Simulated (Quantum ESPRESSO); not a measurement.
System: Ru (space group P6_3/mmc).

Method: plane-wave DFT, no spin polarisation; energies at scaled volumes of the given cell, shape and fractions fixed, counted from the fit's minimum, third-order Birch-Murnaghan fit (Quantum ESPRESSO 7.5). All runs: no spin polarisation.

```json
{"setting": "k mesh", "value": "11×11×6"}
{"setting": "occupations", "value": "Fermi–Dirac"}
{"setting": "smearing width", "value": "0.05 eV"}
```

Settings that differ: PBEsol: density cutoff 4570 eV, wave cutoff 1140 eV, potentials PseudoDojo-0.4.1-SR-PBEsol-standard; LDA: density cutoff 4790 eV, wave cutoff 1200 eV, potentials PseudoDojo-0.4.1-SR-LDA-standard.

What does the calculation give for the energy against volume, with one curve for each functional? The cases: PBEsol; LDA.

The fitted equilibrium volumes, smallest first, are LDA 13.122, PBEsol 13.351 Å³/atom. The fitted bulk moduli, smallest first, are PBEsol 346.3, LDA 366.2 GPa.

PBEsol:
```tsv
volume (Å³/atom)	energy (meV/atom)
12.76	30.83
13.03	8.65
13.30	0.18
13.57	3.92
13.85	18.50
14.12	42.71
14.39	75.45
```

LDA:
```tsv
volume (Å³/atom)	energy (meV/atom)
12.76	12
13.03	1
13.30	3
13.57	17
13.85	41
14.12	75
14.39	117
```

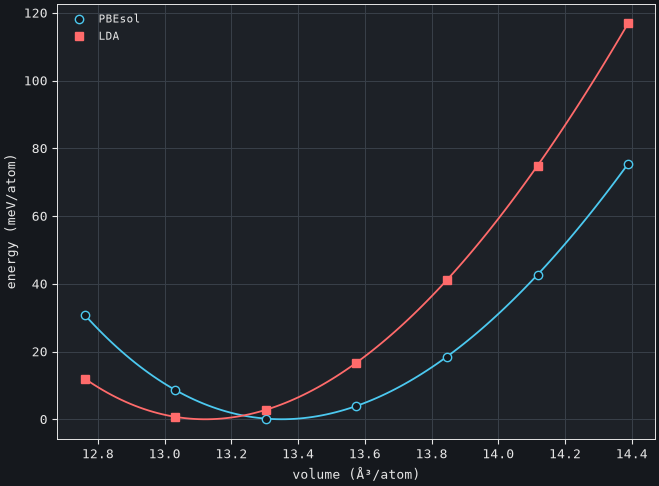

Keep in mind: the atomic fractions, and in a volume scan the shape, are frozen while scaling, which makes layered, chain and framework solids too stiff.

Wall times with 2 atoms in the input: PBEsol single point (7 runs), 40 to 43 s each; LDA single point (7 runs), 40 to 44 s each; PBEsol equation of state, 4.8 min; LDA equation of state, 4.9 min. They ran on one thread of Arm Neoverse V1. Launch command: `OMP_NUM_THREADS=1 pw.x -in pw.in > pw.out`. This isn't a like-for-like benchmark. The hosts were shared with other jobs, which can slow a run.
